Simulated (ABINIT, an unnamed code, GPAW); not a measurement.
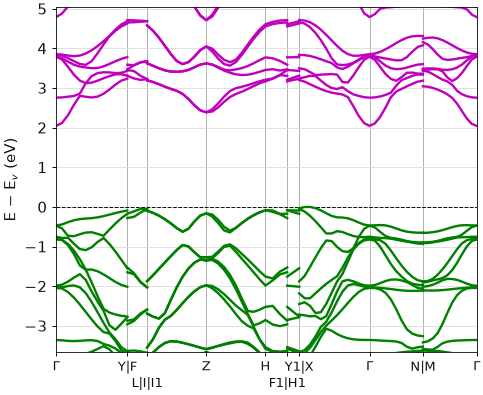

Band structure. Energies are counted from the top of the valence band.

### Which of these calculations gave it?
A. SnS, space group Cmcm (No. 63), 4 atoms in the primitive cell (a = 6.10 Å, b = 6.10 Å, c = 4.18 Å, α = 90.00°, β = 90.00°, γ = 140.27°); r2SCAN
B. WC, space group P-6m2 (No. 187), 2 atoms in the cell (a = 2.907 Å, c = 2.837 Å (hexagonal axes)); PBEsol
C. TiO2, space group C2/c (No. 15), 6 atoms in the primitive cell (a = 3.83 Å, b = 3.83 Å, c = 5.47 Å, α = 109.89°, β = 109.89°, γ = 90.01°); PBE

C. The bands leave a gap. The gap along this path is 2.05 eV and indirect, from the valence-band top between X and Γ to the conduction-band bottom at Γ; the smallest direct gap is 2.52 eV, at Γ. At H the top valence band lies only 0.08 eV lower. The top valence band spans 0.7 eV and the lowest conduction band 1.3 eV. The direct gaps are 3.25 eV at H, 2.55 eV at Z and 2.52 eV at Γ.

Method: PBE, GPAW PAW data sets (gpaw-data 1.2.1), no spin polarisation, no spin-orbit coupling, 5×5×4 k mesh, 800 eV cutoff (GPAW).

LDA, GGA and most meta-GGA functionals understate gaps. The usual form of TiO2 is rutile or anatase. In reduced coordinates of the cell that was run, Y is (−0.461, −0.461, 0.081), F is (−0.502, −0.502, 0.253), L is (−0.5, −0.5, 0.5), I is (−0.579, −0.421, 0.5), I1 is (−0.421, 0.421, 0.5), Z is (0, 0, 0.5), H is (−0.42, −0.42, 0.909), F1 is (−0.498, −0.498, 0.747), H1 is (−0.58, 0.42, 0.091), Y1 is (−0.539, 0.461, −0.081), X is (−0.5, 0.5, 0), N is (−0.5, 0, 0) and M is (−0.5, 0, 0.5).

Wall time: PBEsol band structure in the unnamed code (2 atoms), 26 s on one thread of Arm Neoverse V2. Time covers all that its run computed. The hosts were shared, so the times are rough. One program was a development build of the unnamed code.
